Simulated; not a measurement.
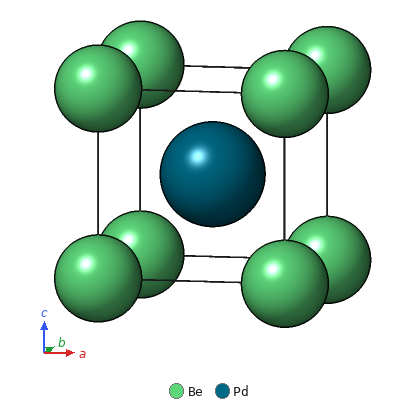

Structure drawing (spheres-only), viewed slightly off an axis. Thin lines show the conventional unit cell, with boundary atoms drawn in all their periodic places.

**Work out the formula from the picture.**

BePd. The cell holds 1 Be, 1 Pd, counting shared atoms by their share.

**To which lattice type does it belong?**

Primitive cubic.

**Identify the structure type.**

Caesium chloride (CsCl, B2) type.

Provenance: a structure as deposited in the Crystallography Open Database. The cell was then strained or its atoms displaced on purpose. It was run through an electronic-structure code as a DFT input.

Time and hardware: the PBEsol phonon run behind this took 32 s of wall time on one thread of Arm Neoverse V1, with a peak memory of 0.61 GiB. The host was shared, so the time is rough. The program was a development build.
